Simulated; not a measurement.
## Mg₈BO₈: geometry relaxation (part 2 of 3)

The same run, continued: Mg₈BO₈ (defect cell, 17 atoms in the cell); DFT PBE, scalar-relativistic, plane waves, PAW, PAW set soft_1, spin-polarised; cutoff 420 eV, 2×2×2 k-mesh, Gaussian smearing of 0.02 eV, collinear spins. The structure derives from an entry of the Crystallography Open Database. It belongs to a series of runs on one base structure; here: end point A relaxed.

Geometry of the input (Å; fractional positions):
```
0.0000  4.0800  4.0800
4.0800  0.0000  4.0800
4.0800  4.0800  0.0000
Mg 0.0000  0.0000  0.0000
O  0.2500  0.2500  0.2500
Mg -0.0000  0.0000  0.5000
O  0.2500  0.2500  0.7500
Mg -0.0000  0.5000  0.0000
O  0.2500  0.7500  0.2500
Mg -0.0000  0.5000  0.5000
O  0.2500  0.7500  0.7500
Mg 0.5000  -0.0000  0.0000
O  0.7500  0.2500  0.2500
Mg 0.5000  -0.0000  0.5000
O  0.7500  0.2500  0.7500
Mg 0.5000  0.5000  0.0000
O  0.7500  0.7500  0.2500
Mg 0.5000  0.5000  0.5000
O  0.7500  0.7500  0.7500
B  0.3880  0.8681  0.3794
```

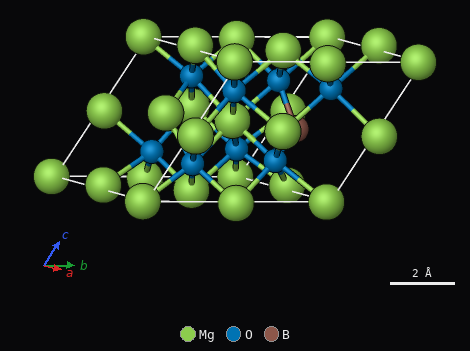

*The geometry at step 13 of the log (ball-and-stick view of the cell of the calculation, seen at an oblique angle).*

Log, continued:
```
relax step   9: F+E_penalty+E_count = -20093.89181506 eV  Δ(F+E_penalty+E_count) = -2.001e-2 eV  max|allowed force component| = 9.259e-1 eV/Å  Δτ_max = 0.0970 Å  (10 SCF iters, accepted)
preconditioner: auto → Resta (q_TF=auto, 2.712 Å⁻¹)  ε∞=3.5  [insulator: Δε(μ)=0.439 eV  Ē_g=16.601 eV  σ=0.020 eV  W_gap=1.00  n_scr=58 (ndim 8)  ℏωp=26.1 eV  f_vac=0.000  D(μ)=0.00/eV (n_scr^D=0)  ε∞_Penn≈3.5]
spin=Collinear: Resta preconditioning applied to the charge; magnetization (m = ρ↑ − ρ↓) channel mixes plain (no charge-response kernel on spin).
relax step  10: F+E_penalty+E_count = -20093.92754419 eV  Δ(F+E_penalty+E_count) = -3.573e-2 eV  max|allowed force component| = 5.422e-1 eV/Å  Δτ_max = 0.0189 Å  (8 SCF iters, accepted)
preconditioner: auto → Resta (q_TF=auto, 2.712 Å⁻¹)  ε∞=3.5  [insulator: Δε(μ)=0.370 eV  Ē_g=16.622 eV  σ=0.020 eV  W_gap=1.00  n_scr=58 (ndim 8)  ℏωp=26.1 eV  f_vac=0.000  D(μ)=0.00/eV (n_scr^D=0)  ε∞_Penn≈3.5]
spin=Collinear: Resta preconditioning applied to the charge; magnetization (m = ρ↑ − ρ↓) channel mixes plain (no charge-response kernel on spin).
relax step  11: F+E_penalty+E_count = -20094.00948627 eV  Δ(F+E_penalty+E_count) = -8.194e-2 eV  max|allowed force component| = 4.731e-1 eV/Å  Δτ_max = 0.1032 Å  (9 SCF iters, accepted)
preconditioner: auto → Resta (q_TF=auto, 2.712 Å⁻¹)  ε∞=3.5  [insulator: Δε(μ)=0.508 eV  Ē_g=16.628 eV  σ=0.020 eV  W_gap=1.00  n_scr=58 (ndim 8)  ℏωp=26.1 eV  f_vac=0.000  D(μ)=0.00/eV (n_scr^D=0)  ε∞_Penn≈3.5]
spin=Collinear: Resta preconditioning applied to the charge; magnetization (m = ρ↑ − ρ↓) channel mixes plain (no charge-response kernel on spin).
relax step  12: F+E_penalty+E_count = -20094.04835259 eV  Δ(F+E_penalty+E_count) = -3.887e-2 eV  max|allowed force component| = 3.479e-1 eV/Å  Δτ_max = 0.0699 Å  (9 SCF iters, accepted)
preconditioner: auto → Resta (q_TF=auto, 2.712 Å⁻¹)  ε∞=3.5  [insulator: Δε(μ)=0.095 eV  Ē_g=16.608 eV  σ=0.020 eV  W_gap=1.00  n_scr=58 (ndim 8)  ℏωp=26.1 eV  f_vac=0.000  D(μ)=0.03/eV (n_scr^D=0)  ε∞_Penn≈3.5]
spin=Collinear: Resta preconditioning applied to the charge; magnetization (m = ρ↑ − ρ↓) channel mixes plain (no charge-response kernel on spin).
relax step  13: F+E_penalty+E_count = -20094.02099905 eV  Δ(F+E_penalty+E_count) = +2.735e-2 eV  max|allowed force component| = 7.115e-1 eV/Å  Δτ_max = 0.1533 Å  (9 SCF iters, rejected (line search))
preconditioner: auto → Resta (q_TF=auto, 2.712 Å⁻¹)  ε∞=3.5  [insulator: Δε(μ)=0.464 eV  Ē_g=16.625 eV  σ=0.020 eV  W_gap=1.00  n_scr=58 (ndim 8)  ℏωp=26.1 eV  f_vac=0.000  D(μ)=0.00/eV (n_scr^D=0)  ε∞_Penn≈3.5]
spin=Collinear: Resta preconditioning applied to the charge; magnetization (m = ρ↑ − ρ↓) channel mixes plain (no charge-response kernel on spin).
relax step  14: F+E_penalty+E_count = -20094.07576221 eV  Δ(F+E_penalty+E_count) = -2.741e-2 eV  max|allowed force component| = 3.717e-1 eV/Å  Δτ_max = 0.0747 Å  (9 SCF iters, accepted)
preconditioner: auto → Resta (q_TF=auto, 2.712 Å⁻¹)  ε∞=3.5  [insulator: Δε(μ)=0.399 eV  Ē_g=16.633 eV  σ=0.020 eV  W_gap=1.00  n_scr=58 (ndim 8)  ℏωp=26.1 eV  f_vac=0.000  D(μ)=0.00/eV (n_scr^D=0)  ε∞_Penn≈3.5]
spin=Collinear: Resta preconditioning applied to the charge; magnetization (m = ρ↑ − ρ↓) channel mixes plain (no charge-response kernel on spin).
relax step  15: F+E_penalty+E_count = -20094.08427593 eV  Δ(F+E_penalty+E_count) = -8.514e-3 eV  max|allowed force component| = 1.281e-1 eV/Å  Δτ_max = 0.0569 Å  (8 SCF iters, accepted)
preconditioner: auto → Resta (q_TF=auto, 2.712 Å⁻¹)  ε∞=3.5  [insulator: Δε(μ)=0.446 eV  Ē_g=16.632 eV  σ=0.020 eV  W_gap=1.00  n_scr=58 (ndim 8)  ℏωp=26.1 eV  f_vac=0.000  D(μ)=0.00/eV (n_scr^D=0)  ε∞_Penn≈3.5]
spin=Collinear: Resta preconditioning applied to the charge; magnetization (m = ρ↑ − ρ↓) channel mixes plain (no charge-response kernel on spin).
relax step  16: F+E_penalty+E_count = -20094.08834485 eV  Δ(F+E_penalty+E_count) = -4.069e-3 eV  max|allowed force component| = 2.146e-2 eV/Å  Δτ_max = 0.0221 Å  (7 SCF iters, accepted)
```

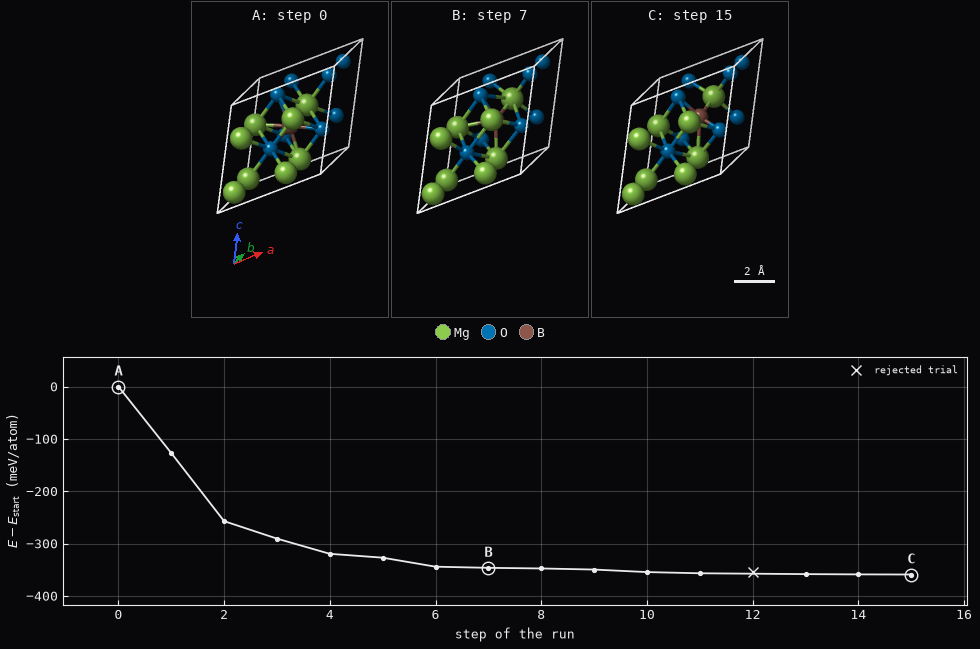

*Frames of the relaxation (ball-and-stick view of the cell of the calculation (origin shifted), seen slightly off an axis) above the curves, on which the letters mark them (the first geometry is step 0 here and step 1 in the log).*

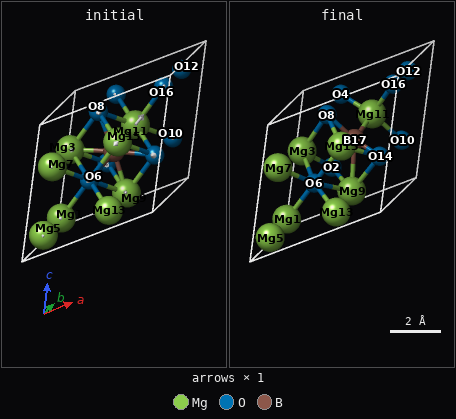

*Before (left) and after (right) the relaxation, at one scale (ball-and-stick view of the cell of the calculation (origin shifted), seen slightly off an axis). The white arrows give the displacements, at true length.*

The atom that moves furthest is B17 (0.70 Å). By element the largest moves are B 0.70 Å, Mg 0.68 Å, O 0.34 Å. The cell doesn't change. Among the contacts that change: O6–B17 1.817 → 2.636 Å, O2–Mg11 2.040 → 2.757 Å, Mg11–O14 2.040 → 2.745 Å, O2–B17 1.801 → 2.387 Å. Near contacts open: Mg11–O14 (2.04 → 2.74 Å), O2–Mg11 (2.04 → 2.76 Å), O8–Mg11 (2.04 → 2.61 Å). Among the angles that change: O8–B17–Mg9 175.3° → 129.7°, Mg11–B17–O14 73.1° → 112.7°, Mg11–B17–Mg15 113.3° → 150.7°. After 15 geometry steps the energy has fallen by 359 meV per atom. The largest force component goes from 5.4 to 0.021 eV/Å. The line search rejected the trial step at point 12 (counted from 0) and went back. (Atoms are counted from 1 in the order of the input.)

```
NSCF: frozen V_eff on 8 k-points
the band table was solved once a step of the walk had ended and its energy, with any forces and stress, was formed, with the checks that follow a solve (6325 applications of the Hamiltonian). They found nothing against the state; the energy, forces and stress were not computed again (output.eigenvalues in the input reference)
Magnetization: 1.0000 μB (66.0000 up, 65.0000 down)
Absolute magnetization: 1.0834 μB (∫|ρ↑−ρ↓|, with the PAW one-centre terms)
Spin contamination: 0.0061 ħ² per cell (⟨S²⟩ above its minimum at these occupations)
Per-site moments (μB) at R_I (Å): [(0.0007685537234103786, 0.8055916286455227), (0.05080843848730073, 0.7596833445667655), (0.010682444204688626, 0.8272464769177095), (-0.00041833568354704236, 0.7523172723780217), (0.0008904881364273326, 0.7596833445667655), (0.03852942667542121, 0.8055916286455227), (0.0016548424071479721, 0.8022464313324099), (0.04883180426778485, 0.6588990439325842), (0.01634827148982666, 0.8294310878142398), (-0.00035011690034950695, 0.7561268274793613), (0.010292627394945448, 0.7505656833884915), (-0.00035650938695005595, 0.8292927496162015), (0.0011578033714988055, 0.7986991317343545), (0.06524576999410586, 0.5994100087805522), (0.0036135456615946702, 0.8017992322624483), (0.01746463239471589, 0.7505656833884915), (0.17618144187302046, 0.5994100087805522)]
Free energy (F): -20094.088345 eV
Harris-Foulkes:  -20094.088345 eV  (|F-HF|=4.29e-10)
Internal energy: -20094.088345 eV  (E = F + TS)
E sigma→0 (E₀):  -20094.088345 eV
Fermi energy:    15.037894 eV
[...]
--- Per-component energies (eV) ---
  E_band       = -2092.575816
  E_kinetic    = 2048.065647
  E_local      = -13123.780344  (includes V_loc(G=0)·N_el)
  E_nonlocal   = 1990.567948
  E_hartree    = 4377.818206
  E_xc         = -852.247055
  E_vxc        = -1089.483930  (∫ρ·V_xc dr)
  E_paw        = -3780.082442  (= ΣΔE_a)
  E_vpaw       = -673.585329  (= ΣTr[D̂ρ^β])
  E_aug_tail   = 0.005299  (compensation charges beyond the density's cutoff)
  E_ewald      = -10754.435603
  E_smearing   = -0.000000  (= −TS)
  E_closure    = -0.000000  (closes the sum)
  Σ components = -20094.088345   (vs F -20094.088345, Δ=0.00e0)
--- Forces (eV/Å), atoms counted from 1 ---
  atom   1  Mg    -0.01046574    -0.01027071     0.00201944
  atom   2  O     -0.01076047    -0.00017988    -0.01816171
  atom   3  Mg     0.00523110    -0.00971090     0.00549663
  atom   4  O      0.01086375    -0.00792511    -0.00121293
  atom   5  Mg    -0.00641875    -0.00227624    -0.00440653
  atom   6  O      0.00957362    -0.00413523     0.00766746
  atom   7  Mg     0.00470278     0.00618881    -0.00394888
  atom   8  O      0.00383241    -0.00140127    -0.00263361
  atom   9  Mg     0.00701480    -0.00345307     0.00528292
  atom  10  O     -0.00069242     0.00124711     0.00989249
  atom  11  Mg    -0.02057933    -0.02145755    -0.01198057
  atom  12  O      0.01165366     0.01713676     0.00601398
  atom  13  Mg    -0.00094297     0.00553736    -0.00368103
  atom  14  O     -0.01872184     0.00592063    -0.00354966
  atom  15  Mg     0.00723220    -0.00092501     0.01335323
  atom  16  O     -0.01179272     0.02140265    -0.01322615
  atom  17  B      0.02024177     0.00426635     0.01305864
  max |Σ_I F_I| component: 3.53e-5 eV/Å
--- Band table (eV; the first three rows and the last of 16) ---
  k-point 0 ↑: bands = ["-62.8757", "-62.6929", "-62.2674", "-62.2196", "-62.0342", "-61.9614", "-61.1514", "-61.0450", "-29.8113", "-29.6065", "-29.5753", "-29.4848", "-29.4690", "-29.4344", "-29.0861", "-29.0574", "-29.0201", "-29.0125", "-28.9754", "-28.9488", "-28.8313", "-28.8166", "-28.7773", "-28.7466", "-28.7376", "-28.6909", "-27.9895", "-27.9131", "-27.8767", "-27.8733", "-27.8311", "-27.7885", "-8.8504", "-7.7025", "-7.2127", "-6.6145", "-6.4814", "-6.3558", "-6.2312", "-5.3158", "2.8981", "4.1907", "4.2817", "4.5953", "4.7608", "5.0069", "5.1624", "6.4931", "7.6681", "7.7524", "7.9330", "8.1270", "8.2658", "8.3199", "8.6113", "8.6173", "8.7475", "8.8180", "9.0420", "9.2463", "9.2769", "9.7064", "9.7964", "10.0102", "12.8420", "13.7828", "15.9013", "17.0528", "17.7241", "18.0356", "18.3816", "18.8372", "19.1180", "19.9385", "20.3023", "22.0854", "22.6236", "22.9833", "23.1101", "23.2122", "23.6392", "24.2418", "24.4060"]
  k-point 1 ↑: bands = ["-62.8757", "-62.6928", "-62.2673", "-62.2198", "-62.0341", "-61.9614", "-61.1514", "-61.0450", "-29.8104", "-29.6051", "-29.5735", "-29.4840", "-29.4677", "-29.4322", "-29.0852", "-29.0471", "-29.0216", "-29.0121", "-28.9791", "-28.9590", "-28.8303", "-28.8118", "-28.7678", "-28.7502", "-28.7428", "-28.6991", "-27.9898", "-27.9138", "-27.8773", "-27.8739", "-27.8328", "-27.7898", "-8.5387", "-7.9337", "-7.0627", "-6.8539", "-6.5739", "-6.4007", "-6.2636", "-5.3551", "3.6588", "4.6357", "4.9927", "5.1231", "5.2856", "5.6917", "5.8140", "6.0079", "6.8441", "6.8929", "7.3704", "7.5108", "7.6856", "8.0478", "8.2064", "8.3006", "8.4077", "8.5058", "8.5517", "8.7995", "9.0089", "9.2861", "9.6354", "9.8605", "13.5805", "14.2813", "17.2021", "18.1363", "18.4420", "19.2967", "19.8568", "20.1218", "20.4189", "20.6708", "21.1375", "21.3854", "21.7521", "22.5259", "22.5957", "22.7249", "22.8489", "23.1224", "23.6081"]
  k-point 2 ↑: bands = ["-62.8757", "-62.6928", "-62.2674", "-62.2196", "-62.0342", "-61.9614", "-61.1514", "-61.0450", "-29.8098", "-29.6052", "-29.5741", "-29.4836", "-29.4682", "-29.4324", "-29.0877", "-29.0572", "-29.0198", "-29.0094", "-28.9719", "-28.9479", "-28.8313", "-28.8208", "-28.7803", "-28.7472", "-28.7406", "-28.6920", "-27.9903", "-27.9135", "-27.8775", "-27.8744", "-27.8317", "-27.7894", "-8.6339", "-7.6083", "-7.3983", "-6.6796", "-6.5843", "-6.4722", "-6.2323", "-5.3816", "3.2476", "4.7235", "5.1222", "5.3531", "5.5322", "5.7845", "6.0237", "6.2456", "6.7047", "7.0597", "7.3359", "7.4142", "7.4494", "7.8158", "8.0991", "8.1839", "8.3151", "8.3686", "8.5812", "8.7772", "8.9820", "9.1834", "9.6395", "9.9137", "13.9485", "14.6513", "16.5220", "17.6715", "18.8684", "19.0997", "19.7024", "19.7667", "20.5252", "20.8840", "21.0832", "21.5134", "21.9149", "22.4791", "22.6767", "22.8546", "23.0475", "23.2821", "23.4689"]
  k-point 7 ↓: bands = ["-62.8736", "-62.6921", "-62.2559", "-62.2123", "-62.0332", "-61.9605", "-61.1400", "-61.0442", "-29.8036", "-29.6038", "-29.5738", "-29.4821", "-29.4674", "-29.4305", "-29.0664", "-29.0431", "-29.0124", "-29.0036", "-28.9656", "-28.9348", "-28.8321", "-28.8178", "-28.7777", "-28.7458", "-28.7396", "-28.6899", "-27.9649", "-27.9051", "-27.8741", "-27.8680", "-27.8309", "-27.7891", "-8.4764", "-7.5133", "-7.4368", "-6.6325", "-6.6030", "-6.3715", "-6.2218", "-5.2872", "3.5580", "4.9437", "5.2366", "5.3582", "5.4131", "5.5030", "6.2138", "6.6745", "6.8883", "7.1623", "7.2514", "7.4053", "7.6377", "7.8707", "8.2336", "8.2757", "8.3506", "8.4931", "8.6206", "8.7407", "9.2604", "9.2833", "9.5973", "9.8116", "13.9690", "16.0602", "17.5188", "17.7303", "18.7493", "19.0011", "19.4245", "19.8899", "20.1296", "20.7899", "21.8348", "22.0355", "22.2792", "22.3635", "22.4746", "22.9597", "23.4083", "23.5688", "23.8667"]
--- Relaxed structure (16 steps of the walk, 15 accepted, 0 SCFs on fresh bases) ---
  F+E_penalty+E_count = -20094.08834485 eV   max|allowed force component| = 2.146e-2 eV/Å
  atoms:
    - { symbol: Mg, position: [-0.01667410730706148, -0.008968734187344491, 0.0001174997830147486] }
    - { symbol: O, position: [0.21195934851600914, 0.31627400943405837, 0.2149197812328233] }
    - { symbol: Mg, position: [0.029928120019135588, 0.014771249928073552, 0.47486325058070644] }
    - { symbol: O, position: [0.22209578159748883, 0.2533051805653878, 0.759788560606077] }
    - { symbol: Mg, position: [-0.007238570636468433, 0.49920160349226245, -0.01350306088953171] }
    - { symbol: O, position: [0.22705366054340065, 0.7516203155184877, 0.23501303618143665] }
    - { symbol: Mg, position: [-0.019149651140305896, 0.5024324677594079, 0.5002103880221681] }
    - { symbol: O, position: [0.2683344704984558, 0.7127885177315992, 0.730396756510304] }
    - { symbol: Mg, position: [0.4705027137030164, 0.017012120800378505, 0.021965498723403504] }
    - { symbol: O, position: [0.7592323082202334, 0.25630847743740104, 0.22762332834497356] }
    - { symbol: Mg, position: [0.5466019301598453, 0.04827584049332817, 0.5494861844765547] }
    - { symbol: O, position: [0.7433676190685599, 0.23354999553429467, 0.7474404177530694] }
    - { symbol: Mg, position: [0.49709261786375747, 0.5001355756491863, -0.011474497012030571] }
    - { symbol: O, position: [0.7403798748747992, 0.692412774288595, 0.2595073563362167] }
    - { symbol: Mg, position: [0.47329549675746085, 0.4854245522321211, 0.4821116688308854] }
    - { symbol: O, position: [0.7593332300899658, 0.7466979364016049, 0.7652827270435899] }
    - { symbol: B, position: [0.4819227571717082, 0.8468210169211579, 0.4356120034763393] }
```

The PBE relaxation behind this (17 atoms in its input) took 2.2 min (wall time) on 2 threads of Arm Neoverse V1, with a peak memory of 0.51 GiB. Command: `dft run input.yaml --threads 2 --pin off --max-ram 5120MiB --backend cpu --events-out ev --progress --plain --runs-dir out`. The host was shared with other jobs. The program was a development build.
